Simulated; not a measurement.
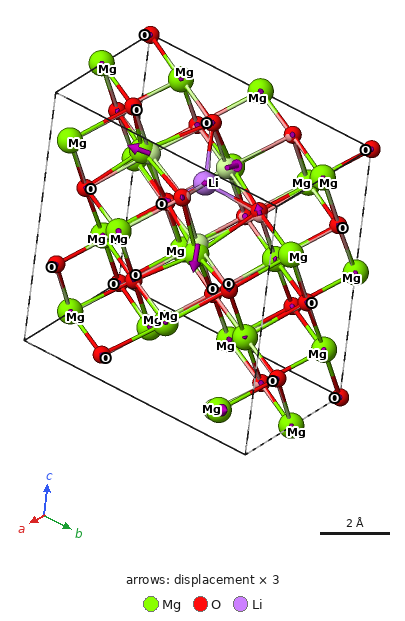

A relaxation of a defect cell of composition LiMg16O16. The starting structure is drawn faded, the final one solid; purple arrows show the displacements, 3 times their true length.

The picture is a ball-and-stick view of the cell of the calculation (origin shifted), seen slightly off an axis.

Atoms near the defect were shaken at random by about 0.05 Å in each direction, so part of the fall in energy undoes that.

Method: DFT PBE, scalar-relativistic, plane waves, PAW.

Input
```yaml
crystal:
  lattice:
    - [-4.2535896552, -4.2535896552, 4.2535896552]
    - [4.2535896552, 4.2535896552, 4.2535896552]
    - [-4.2535896552, 4.2535896552, -4.2535896552]
  atoms:
    - { symbol: Mg, position: [0.75, 0.5, 0.75] }
    - { symbol: Mg, position: [0.0, 0.5, 0.5] }
    - { symbol: Mg, position: [0.75, 0.75, 0.5] }
    - { symbol: Mg, position: [0.2458690091, 0.5013259138, 0.2619438972], spin: 0.111 }
    - { symbol: Mg, position: [0.0, 0.75, 0.25] }
    - { symbol: Mg, position: [0.75, 0.0, 0.25] }
    - { symbol: Mg, position: [0.5, 0.5, 0.0] }
    - { symbol: Mg, position: [0.25, 0.75, 0.0] }
    - { symbol: Mg, position: [-0.0033705372, -0.0021072089, 0.0033221524], spin: 0.111 }
    - { symbol: Mg, position: [0.7513981256, 0.2420349063, 0.0005074523], spin: 0.111 }
    - { symbol: Mg, position: [0.5, 0.75, 0.75] }
    - { symbol: Mg, position: [0.25, 0.0, 0.75] }
    - { symbol: Mg, position: [-0.0137041437, 0.2464050021, 0.7490755143], spin: 0.111 }
    - { symbol: Mg, position: [0.5, 0.0, 0.5] }
    - { symbol: Mg, position: [0.25, 0.25, 0.5] }
    - { symbol: Mg, position: [0.5, 0.25, 0.25] }
    - { symbol: O, position: [-0.0007460343, 0.4997181359, -0.0135926199], spin: 0.111 }
    - { symbol: O, position: [0.25, 0.5, 0.75] }
    - { symbol: O, position: [0.0, 0.75, 0.75] }
    - { symbol: O, position: [0.5, 0.5, 0.5] }
    - { symbol: O, position: [0.25, 0.75, 0.5] }
    - { symbol: O, position: [0.0, 0.0, 0.5] }
    - { symbol: O, position: [0.75, 0.5, 0.25] }
    - { symbol: O, position: [0.5, 0.75, 0.25] }
    - { symbol: O, position: [0.25, 0.0, 0.25] }
    - { symbol: O, position: [-0.0010091516, 0.243361489, 0.2408458423], spin: 0.111 }
    - { symbol: O, position: [0.75, 0.75, 0.0] }
    - { symbol: O, position: [0.5, 0.0, 0.0] }
    - { symbol: O, position: [0.247848795, 0.2571409061, 0.0058379031], spin: 0.111 }
    - { symbol: O, position: [0.7457548704, -0.0066856783, 0.7428829171], spin: 0.111 }
    - { symbol: O, position: [0.5, 0.25, 0.75] }
    - { symbol: O, position: [0.75, 0.25, 0.5] }
    - { symbol: Li, position: [0.0003478532, 0.2591703175, 0.0054069296], spin: 0.111 }
  host:
    lattice:
      - [0.0, 2.1267948276, 2.1267948276]
      - [2.1267948276, 0.0, 2.1267948276]
      - [2.1267948276, 2.1267948276, 0.0]
    atoms:
      - { symbol: Mg, position: [0.0, 0.0, 0.0] }
      - { symbol: O, position: [0.5, 0.5, 0.5] }
basis:
  ecutwfc: 420
  xc_grid: 2
kpoints:
  mp_grid: { grid: [2, 2, 2], shift: [0.5, 0.5, 0.5] }
hamiltonian:
  xc: pbe
scf:
  occupations: { method: gaussian, width: 0.02 }
  lower_state_search: "off"
output:
  forces: true
  stress: false
  eigenvalues: true
  populations: true
  charged_corrections:
    defect_position: [0.0, 0.25, 0.0]
    epsilon: [[11.1919, 0.0, 0.0], [0.0, 11.1919, 0.0], [0.0, 0.0, 11.1919]]
  write_density: true
  write_potential: true
  elf: true
  volumetric_format: npy
magnetization:
  spin_polarized: true
relax:
  adjacent_minimum: "off"
  f_tol: 0.03
  max_steps: 40
```

Command:
```bash
dft run input.yaml --threads 8 --pin off --max-ram 16384MiB --backend cpu --events-out ev --progress --plain --runs-dir out
```

Question: Which element moves most?

Answer: Magnesium: up to 0.30 Å, against 0.12 Å for oxygen.

Question: Describe the change and its energy.

Answer: The atom that moves furthest is Mg13 (0.30 Å along [1 0 −3]). Largest moves by element: Mg 0.30 Å, O 0.12 Å, Li 0.06 Å. The cell stays as it was. Some distances before and after: Mg10–Li33 1.783 → 2.100 Å, Mg13–Li33 1.825 → 2.100 Å, Mg13–O17 2.036 → 2.262 Å, Mg9–O26 2.045 → 2.263 Å. Bond angles that change, for instance: O17–Mg13–O30 95.7° → 80.8°, O17–Mg10–O26 91.6° → 80.8°, O27–Mg9–O29 178.9° → 168.4°. The energy falls by 2.729 eV per cell of the calculation in 3 accepted moves (4 points after the start). Largest force component: 3.6 eV/Å at the start, 0.02 eV/Å at the end. 1 step only repeated the SCF at the same geometry.

Limits of the set-up: the k-point mesh may be coarse for a cell with partly filled bands; the periodic images lie only 7.4 Å apart, so the values are limited by the cell's size.

Time and hardware: the PBE relaxation behind this (33 atoms in its input) took 49 s on 8 threads of Arm Neoverse V2, with a peak memory of 1.9 GiB. The machine was shared with other jobs. The program was a development build.
